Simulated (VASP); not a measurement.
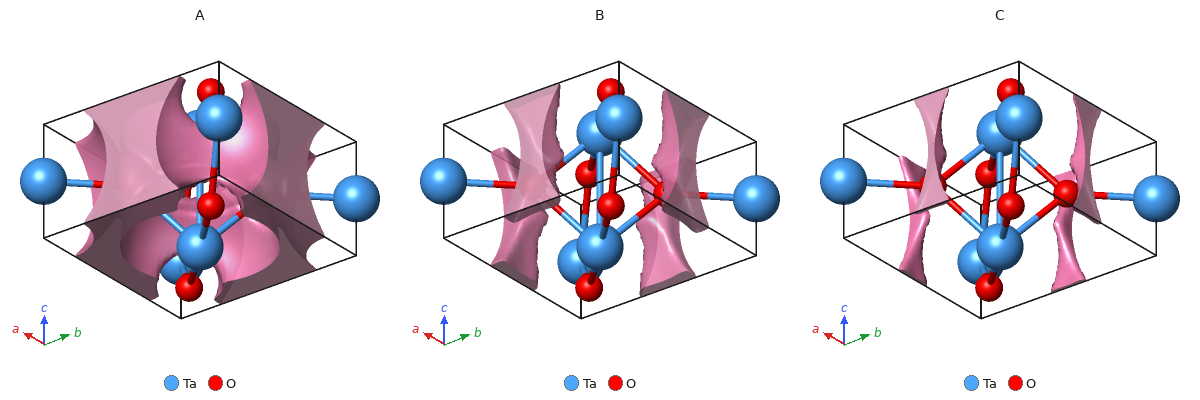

Three surfaces of the space that a probe's centre can reach in TaO2 (P4_2/mnm, No. 136), computed for probe radii of 0.10, 0.50, 0.70 Å, in shuffled order. Pale faces close the region where the drawn box cuts it.

The atoms' radii are covalent radii (Cordero): Ta 1.70 Å, O 0.66 Å.

Source of the atomic positions: a cell listed in the Materials Project, as set up for an electronic-structure calculation.

```
Ta O
1.0
     5.00715    0.00000    0.00000
     0.00000    5.00715    0.00000
     0.00000    0.00000    2.87610
Ta O
2 4
Cartesian
  2.5036 2.5036 0.0000
  0.0000 0.0000 1.4381
  3.9320 3.9320 0.0000
  1.0752 1.0752 0.0000
  1.4284 3.5787 1.4381
  3.5787 1.4284 1.4381
```

> Which panel belongs to which radius, and what does each show?

A: 0.10 Å, a three-dimensional network, 32 % of the volume. B: 0.50 Å, one-dimensional channels along [001], 7 % of the volume. C: 0.70 Å, one-dimensional channels along [001], 1.7 % of the volume. The larger the probe, the smaller the space left to it.

Cost: the PBE single point behind this (6 atoms in its input) took 54 s of wall time on one MPI rank of Intel Xeon Platinum 8559C (Emerald Rapids). Launch command: `mpirun -np 1 vasp_std > vasp.out`. The host was shared with other jobs, which can slow a run.
